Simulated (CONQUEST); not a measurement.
# YTe (Fm-3m) in CONQUEST: relaxation of the atoms with LDA

Aim: the relaxation of the atoms of YTe with LDA.

Everything below comes from runs of CONQUEST 1.3. Logs are shortened: lines on timing, memory, paths and dates and some standing lists are left out, and cuts for length are marked.

**1. The undisturbed crystal**

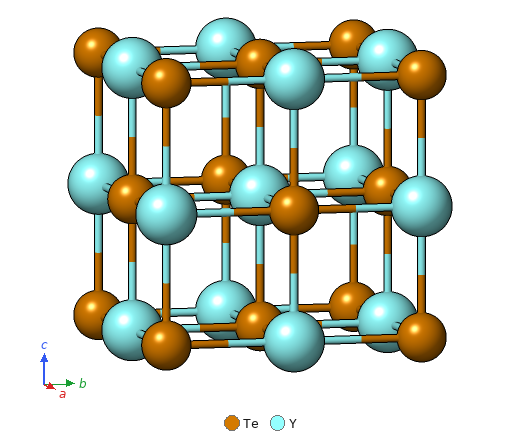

The structure, seen slightly off an axis (tellurium orange, yttrium light teal).

**2. Relaxation of the atoms, LDA (atoms moved at random, drawn with an rms of 0.1 Å)**

Contents of Conquest_input:

```
IO.Title YTe
IO.Coordinates coords.dat
IO.FractionalAtomicCoords F
IO.Iprint 2
IO.Iprint_init 1
General.NumberOfSpecies 2
General.PseudopotentialType hamann
General.DistanceUnits A
AtomMove.TypeOfRun cg
AtomMove.FullStress T
Grid.GridCutoff 50
DM.SolutionMethod diagon
Diag.MPMesh T
Diag.GammaCentred T
Diag.MPMeshX 6
Diag.MPMeshY 6
Diag.MPMeshZ 5
Diag.kT 0.00734986
minE.SCTolerance 1e-6
Diag.SmearingType 1
Diag.MPOrder 1
SC.MaxIters 100
IO.AtomChargeOutput T
General.NeutralAtomProjector T
AtomMove.NumSteps 30
AtomMove.WriteExtXYZ T
AtomMove.OutputFreq 1
AtomMove.WriteXSF F
AtomMove.MaxForceTol 1e-3
AtomMove.CGLineMin backtrack
%block ChemicalSpeciesLabel
1 127.600 Te
2 88.910 Y
%endblock
```

Contents of coords.dat:

```
    4.2992092300     0.0000000000     0.0000000000
    0.0000000000     4.2992092300     0.0000000000
    0.0000000000     0.0000000000     6.0800000000
4
  0.0025537303   0.0124075178   6.0689952000 1 T T T
  2.1521583453   2.1620121328   3.0289952000 1 T T T
  0.0157372554   4.2888072933   3.1474852800 2 T T T
  2.1653418704   2.1392026783   0.1074852800 2 T T T
```

Potentials or basis: PseudoDojo NC LDA, SZ, grid cutoff 50 Ha.

Launch:

```bash
> Conquest
```

Output:

```text
Simulation cell dimensions:     4.2992 A  x     4.2992 A  x     6.0800 A

      Atomic coordinates (A )
         Atom         X         Y         Z  Species
            1    0.0048    0.0234   11.4687        1
            2    4.0670    4.0856    5.7240        1
            3    0.0297    8.1047    5.9479        2
            4    4.0919    4.0425    0.2031        2

         Monkhorst-Pack mesh:   6 x   6 x   5 gamma-centred
        This calculation includes non-local pseudopotentials,
         with a maximum core radius of      8.83777598

    Job title: YTe
    Job to be run: CG atomic relaxation

    Ground state search:
      Support functions represented with PAO basis
      1:1 PAO to SF mapping
      Non-spin-polarised electrons
      Solving for the K matrix using diagonalisation
      Using order  1 Methfessel-Paxton smearing

    Integration grid size:     32 x   32 x   40

    Integration grid spacing:  0.134 A  x 0.134 A  x 0.152 A

    Number of species:  2
    --------------------------------------------------------
    |   #  mass (au)  Charge (e)  SF Rad (A )  NSF  Label  |
    --------------------------------------------------------
    |   1    127.600      16.000        3.800    9  Te     |
    |   2     88.910      11.000        4.864   10  Y      |
    --------------------------------------------------------
          SCF tolerance:                 0.00000100
          SCF iterations:               100

    LibXC version:  6. 2. 2
    Using the LDA functional Slater exchange
    Using the LDA functional Perdew & Wang

           radial cut-off to be used is taken to be max PAO cut-off radius for this species:    6.869827

           greatest ang. mom. for making density from PAOs:  2

           radial cut-off to be used is taken to be max PAO cut-off radius for this species:    8.837776

           greatest ang. mom. for making density from PAOs:  2
    Minimum blocs/proc is      640. Maximum blocs/proc is      640
    set_atom_dens: In set_atomic_density, electrons :      54.000000000000
 matrix_size & matrix_size_padH =           38          38

    Screened ion int: energy:    -214.675989411734 Ha

    cg_run: starting relaxation with backtracking line minimisation
    cg_run: Tolerance:   0.0019 Ha/A  Maximum steps:   30
      PulayMixSC: Starting Pulay mixing, A_up =  0.500 A_dn =  0.500
      PulayMixSC: Spin non-polarised calculation.
          Harris-Foulkes Energy            :      -291.058756068895605 Ha
          Free Energy (E-TS)               :      -291.058568541676038 Ha
      PulayMixSC: Pulay iteration     1 residual:              0.76963E-03
          Harris-Foulkes Energy            :      -291.056553638468813 Ha
          Free Energy (E-TS)               :      -291.056367999554880 Ha
      PulayMixSC: Pulay iteration     2 residual:              0.34506E-03
          Harris-Foulkes Energy            :      -291.056198377313876 Ha
          Free Energy (E-TS)               :      -291.056017950896035 Ha
      PulayMixSC: Pulay iteration     3 residual:              0.56720E-04
          Harris-Foulkes Energy            :      -291.056191261428296 Ha
          Free Energy (E-TS)               :      -291.056011691859624 Ha
      PulayMixSC: Pulay iteration     4 residual:              0.39061E-05
          Harris-Foulkes Energy            :      -291.056191246130993 Ha
          Free Energy (E-TS)               :      -291.056011527554119 Ha
      PulayMixSC: Pulay iteration     5 residual:              0.29405E-06
      PulayMixSC: Reached SCF tolerance of  0.29405E-06 after      5 iterations
      | Number of electrons      =        54.000076
      | GS Energy with kT -> 0   =      -291.056071433746411 Ha
      | Free Energy as E-TS      =      -291.056011527554119 Ha
      |* Harris-Foulkes energy   =      -291.056191246130993 Ha
      |* DFT total energy        =      -291.056191244953766 Ha

      force: Forces on atoms (Ha/A )
      force:  Atom   X              Y              Z
      force:     1   0.0036399722  -0.0062031576   0.0305681256
      force:     2   0.0036399722  -0.0062031576   0.0305681256
      force:     3  -0.0037535401   0.0062789084  -0.0301424566
      force:     4  -0.0037535401   0.0062789084  -0.0301424566

      force: Maximum force :        0.03056813(Ha/A ) on atom         1 in z direction
      force: Force Residual:        0.03121074 Ha/A
      force: Total stress:         -1.32041466     0.04184121     0.04383845 GPa
                             0.04184121    -1.31934639    -0.07277773
                             0.04383844    -0.07277771    -1.99255737
      force: Average pressure:      1.54410614 GPa

      get_E_and_F: Change in energy during last step of electronic optimisation:  0.15297E-07

    GeomOpt - Iter:    0 MaxF:   0.03056813 Ha/A  E:    -291.05619125 Ha dE:     0.00000000 Ha

    cg_run: gamma =   0.00000000
      back_lm: Initial energy is      -291.056191 Ha
      PulayMixSC: Starting Pulay mixing, A_up =  0.500 A_dn =  0.500
      PulayMixSC: Spin non-polarised calculation.
          Harris-Foulkes Energy            :      -291.057162347634176 Ha
          Free Energy (E-TS)               :      -291.057016601377825 Ha
      PulayMixSC: Pulay iteration     1 residual:              0.15761E-04
          Harris-Foulkes Energy            :      -291.057161170258723 Ha
          Free Energy (E-TS)               :      -291.057015501367346 Ha
      PulayMixSC: Pulay iteration     2 residual:              0.66123E-05
          Harris-Foulkes Energy            :      -291.057161165059483 Ha
          Free Energy (E-TS)               :      -291.057015516796525 Ha
      PulayMixSC: Pulay iteration     3 residual:              0.12471E-05
          Harris-Foulkes Energy            :      -291.057160690758053 Ha
          Free Energy (E-TS)               :      -291.057015029326465 Ha
      PulayMixSC: Pulay iteration     4 residual:              0.17623E-06
      PulayMixSC: Reached SCF tolerance of  0.17623E-06 after      4 iterations
      | Number of electrons      =        54.000085
      | GS Energy with kT -> 0   =      -291.057063583136994 Ha
      | Free Energy as E-TS      =      -291.057015029326465 Ha
      |* Harris-Foulkes energy   =      -291.057160690758053 Ha
      |* DFT total energy        =      -291.057160690492424 Ha
      get_E_and_F: Change in energy during last step of electronic optimisation:  0.47430E-06

      force: Forces on atoms (Ha/A )
      force:  Atom   X              Y              Z
      force:     1   0.0030826755  -0.0052852621   0.0255717767
      force:     2   0.0030826755  -0.0052852621   0.0255717767
      force:     3  -0.0031824869   0.0053579234  -0.0254866261
      force:     4  -0.0031824869   0.0053579234  -0.0254866261
[... 350 lines left out ...]
    Force tolerance:             0.00188973 Ha/A
    Energy change:              -0.00002568 Ha
    cg_run: gamma =   0.39321436
      back_lm: Initial energy is      -291.059696 Ha
      PulayMixSC: Starting Pulay mixing, A_up =  0.500 A_dn =  0.500
      PulayMixSC: Spin non-polarised calculation.
          Harris-Foulkes Energy            :      -291.059706375598864 Ha
          Free Energy (E-TS)               :      -291.059673259682597 Ha
      PulayMixSC: Pulay iteration     1 residual:              0.27277E-05
          Harris-Foulkes Energy            :      -291.059706177030478 Ha
          Free Energy (E-TS)               :      -291.059673066052426 Ha
      PulayMixSC: Pulay iteration     2 residual:              0.16008E-05
          Harris-Foulkes Energy            :      -291.059706270889762 Ha
          Free Energy (E-TS)               :      -291.059673159519605 Ha
      PulayMixSC: Pulay iteration     3 residual:              0.18221E-05
          Harris-Foulkes Energy            :      -291.059706577215877 Ha
          Free Energy (E-TS)               :      -291.059673470718451 Ha
      PulayMixSC: Pulay iteration     4 residual:              0.12795E-06
      PulayMixSC: Reached SCF tolerance of  0.12795E-06 after      4 iterations
      | Number of electrons      =        54.000070
      | GS Energy with kT -> 0   =      -291.059684506217593 Ha
      | Free Energy as E-TS      =      -291.059673470718451 Ha
      |* Harris-Foulkes energy   =      -291.059706577215877 Ha
      |* DFT total energy        =      -291.059706577077918 Ha
      get_E_and_F: Change in energy during last step of electronic optimisation: -0.30633E-06

      force: Forces on atoms (Ha/A )
      force:  Atom   X              Y              Z
      force:     1   0.0000897362  -0.0001014078   0.0012047834
      force:     2   0.0000897430  -0.0001014225   0.0012047478
      force:     3  -0.0001216200   0.0001048525  -0.0014220545
      force:     4  -0.0001216142   0.0001048404  -0.0014220271

      force: Maximum force :        0.00142205(Ha/A ) on atom         3 in z direction
      force: Force Residual:        0.00132623 Ha/A
      force: Total stress:         -1.38935593    -0.00167995    -0.00014172 GPa
                            -0.00167995    -1.38740515    -0.00111330
                            -0.00014172    -0.00111330    -0.31404522
      force: Average pressure:      1.03026877 GPa

      back_lm: Exit after    1 iterations with energy      -291.059707 Ha

      Simulation cell dimensions:     4.2992 A  x     4.2992 A  x     6.0800 A

      Atomic coordinates (A )
         Atom         X         Y         Z  Species
            1    0.0171    0.0024    0.0851        1
            2    4.0793    4.0645    5.8299        1
            3    0.0169    0.0016    5.8409        2
            4    4.0791    4.0638    0.0961        2

    GeomOpt - Iter:    8 MaxF:   0.00142205 Ha/A  E:    -291.05970658 Ha dE:    -0.00001031 Ha

    Force Residual:              0.00132623 Ha/A
    Maximum force:               0.00142205 Ha/A
    Force tolerance:             0.00188973 Ha/A
    Energy change:              -0.00001031 Ha

    GeomOpt converged in    8 iterations
    cg_run: maximum force below threshold:      0.00142 Ha/A

    BIBLIOGRAPHY: Please consider citing the following references in the conquest.bib file

    CONQUEST:         Bowler2002pt, Miyazaki2004, Nakata2020
    Basis:            Bowler2019
    DM:               Bowler:2006xr
    Pseudopotentials: Hamann2013, Bowler2019
    XC references from LibXC:
      P. A. M. Dirac.,  Math. Proc. Cambridge Philos. Soc. 26, 376 (1930)
```

Wall time 86 s (1 thread of AMD EPYC 9R45 (Zen 5), shared host); peak memory 0.27 GiB.

These settings aren't checked as converged (typed here: General.NeutralAtomProjector = T): the numbers below hold their error.

Results:

```
Free energy                  : -7920.1372 eV
Energy gained by relaxing    : 23.9 meV/atom
Ionic steps                  : 9
Pressure after relaxing      : 1.0 GPa
Largest force after relaxing : 0.039 eV/Å
Band gap on the k mesh       : none (metal or under the smearing width)
Mulliken charges             : Te -0.47; Y +0.47 e
```

Caveat: the log labels positions in bohr as Å; the atomic basis is small; Mulliken charges move with the basis; the energies along the path lack the entropy term of the smearing; the basis of atomic orbitals isn't converged, which shifts pressures, moduli and gaps.
